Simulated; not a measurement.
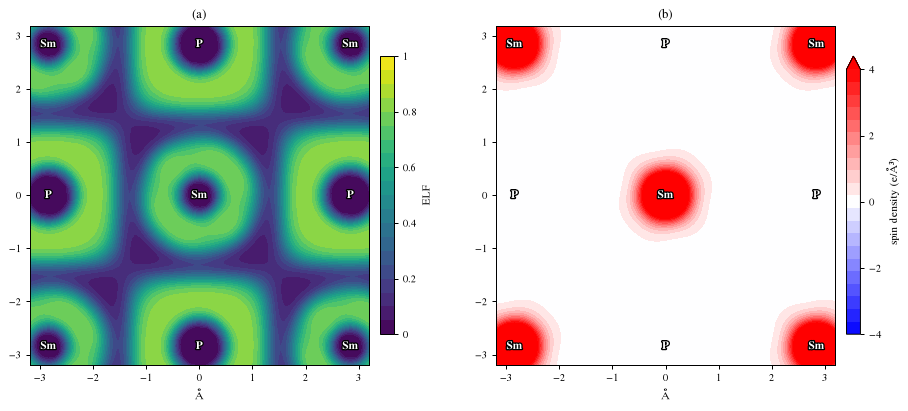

*SmP. (a) ELF; (b) spin density (up minus down) on the (001) plane of the conventional cell.*

Space group Fm-3m; computed pressure about 6 GPa in this cell; the SCF solution may not be the lowest one; no Hubbard U on the f states and no spin–orbit coupling; the program warned that a lower state may break the symmetry and an open shell was started evenly filled; spin-polarised.

The calculation used Kohn-Sham DFT of a periodic cell, PBE, built-in PAW.

The density is the valence pseudo-density of a PAW calculation; it isn't the true density close to the nuclei.

```
Sm P
1.0
     5.68215    0.00000    0.00000
     0.00000    5.68215    0.00000
     0.00000    0.00000    5.68215
Sm P
4 4
Direct
  0.00000 0.00000 0.00000
  0.50000 0.50000 0.00000
  0.50000 0.00000 0.50000
  0.00000 0.50000 0.50000
  0.50000 0.00000 0.00000
  0.00000 0.50000 0.00000
  0.00000 0.00000 0.50000
  0.50000 0.50000 0.50000
```

What does the map show?

The section cuts through Sm and P sites.
Sm–P (2.84 Å): the ELF peaks at about 0.85 in the valence shell of P, 0.9 Å from its nucleus, and drops to about 0.20 between the two atoms.
The features right at Sm lie inside the PAW spheres, where the map follows smoothed inner orbitals and isn't to be read closely.
The spin density sits on Sm: +5.2 μB (×4) in one cell of 8 atoms, with smaller moments on P (up to −0.20 μB): parallel moments, as they must be, since the calculation's own cell holds one magnetic site. The cell of the calculation (2 atoms) carries 5.1 μB of net spin moment.

Time and hardware: the PBE single point behind this (2 atoms in its input) took 24 s on 2 threads of Arm Neoverse V1, with a peak memory of 0.39 GiB. Command: `dft run input.yaml --threads 2 --pin off --max-ram 5120MiB --backend cpu --events-out ev --progress --plain --runs-dir out`. The host was shared with other jobs. The program was a development build.
